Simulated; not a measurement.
Input of the run:

```
crystal:
  lattice:
    - [3.1425601781, 0.0, 0.0]
    - [0.0, 3.6107844972, 0.0]
    - [0.0, 0.0, 7.784058742]
  atoms:
    - { symbol: Al, position: [0.0, 0.5, 0.1056053411] }
    - { symbol: Al, position: [0.5, 0.0, 0.8943946589] }
    - { symbol: Cl, position: [0.5, 0.5, 0.3204271734] }
    - { symbol: Cl, position: [0.0, 0.0, 0.6795728266] }
    - { symbol: O, position: [0.5, 0.5, 0.9504062124] }
    - { symbol: O, position: [0.0, 0.0, 0.0495937876] }
kpoints:
  mp_grid: { grid: [8, 8, 4] }
  band_path:
    path:
      - [[0.0, 0.0, 0.0], [0.5, 0.0, 0.0], [0.5, 0.5, 0.0], [0.0, 0.5, 0.0], [0.0, 0.0, 0.0], [0.0, 0.0, 0.5], [0.5, 0.0, 0.5], [0.5, 0.5, 0.5], [0.0, 0.5, 0.5], [0.0, 0.0, 0.5]]
      - [[0.5, 0.0, 0.0], [0.5, 0.0, 0.5]]
      - [[0.0, 0.5, 0.0], [0.0, 0.5, 0.5]]
      - [[0.5, 0.5, 0.0], [0.5, 0.5, 0.5]]
    npoints: 10
hamiltonian:
  xc: pbe
scf:
  occupations: { method: fermi_dirac, width: 0.02 }
  n_extra_bands: 5
output:
  forces: true
  stress: true
  eigenvalues: true
```

System: AlOCl, space group Pmmn, 6 atoms in the cell, relaxed with r2SCAN+rVV10.

Method: PBE, built-in PAW set, no spin polarisation, no spin-orbit coupling, 8×8×4 k mesh, 420 eV cutoff, Fermi-Dirac smearing of 0.02 eV.

What does the calculation give for the electronic structure?

There is a gap; over the k points computed it is 5.86 eV (indirect; the smallest direct gap on the k mesh is 6.11 eV). Within the window shown, the tallest peak of the filled states lies 0.9 eV under the valence-band top, at about 7.4 states per eV and cell.

LDA, GGA and most meta-GGA functionals understate gaps. The cell is at 4 GPa in this functional.

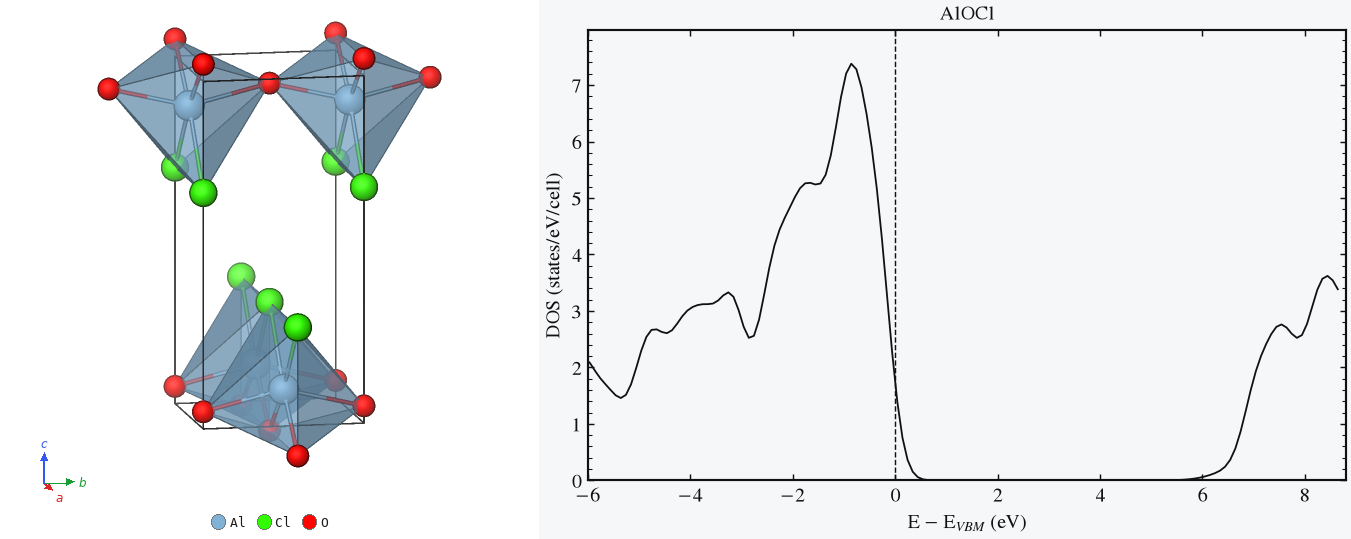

Density of states, beside the structure. Energies are counted from the top of the valence band. The DOS curve is built from the levels of the k mesh with Gaussians 0.55 eV wide, which also blur the band edges; ripples of that width can come from the mesh.

Run time: the PBE band structure behind this (6 atoms in its input) took 4.5 s on 2 threads of AMD EPYC 7R13 (Zen 3). Launch command: `dft run input.yaml --threads 2 --pin off --max-ram 20275MiB --backend cpu --events-out ev --progress --plain --runs-dir out`. The host was shared, so the time is rough. The program was a development build.
